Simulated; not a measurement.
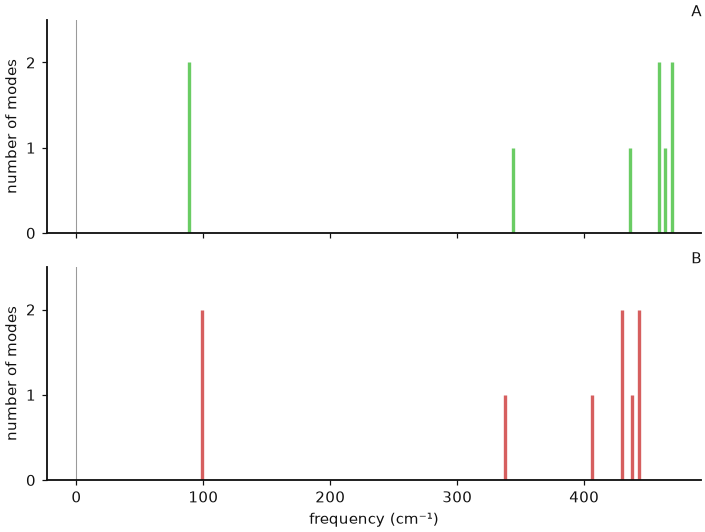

The figure compares two calculations of the zone-centre optical phonon frequencies (the three acoustic modes are left out). The first is for AlP, space group P6_3mc (No. 186).

Structure:
```
Al P
1.0
     3.84364    0.00000    0.00000
    -1.92182    3.32869    0.00000
     0.00000    0.00000    6.31161
Al P
2 2
Direct
  0.33333 0.66667 0.00014
  0.66667 0.33333 0.50014
  0.33333 0.66667 0.37486
  0.66667 0.33333 0.87486
```

How it was computed, with an electronic-structure code: harmonic phonon frequencies at the zone centre with atoms at rest in the given cell, without the long-range term of polar modes, the three translations left out, imaginary frequencies are negative; plane waves with PAW datasets, Γ-centred k mesh. Level: PBE, no spin polarisation.

wave cutoff 420 eV; k mesh 12×12×4; occupations fixed; pressure 3 GPa; phonon method linear response.

In the second, the cell is compressed by 4.7 % in volume, to 19.25 Å³/atom, with shape and atoms relaxed (pressure 8 GPa against 3). The second calculation uses k mesh 12×12×6.

**Which of A and B is the second calculation, and what did the change do?**

A. The highest mode rises from 443.1 to 468.8 cm⁻¹ (+5.8 %) and the lowest optical mode falls from 99.3 to 88.5 cm⁻¹ (−11 %). The shift of the highest mode amounts to a Grüneisen parameter of 1.18.

For 20.19 Å³/atom, limits of the calculation: response not fully shown to be converged on the k mesh.

Run times: of two timed runs behind this (PBE phonon), the shorter needed 2.9 min of wall time and the longer 3.8 min, on one thread of Arm Neoverse V1. Launch command: `dft run input.yaml --threads 1 --pin off --max-ram 3072MiB --backend cpu --events-out ev --progress --plain --runs-dir out`. The hosts were shared, so the times are rough. The program was a development build.
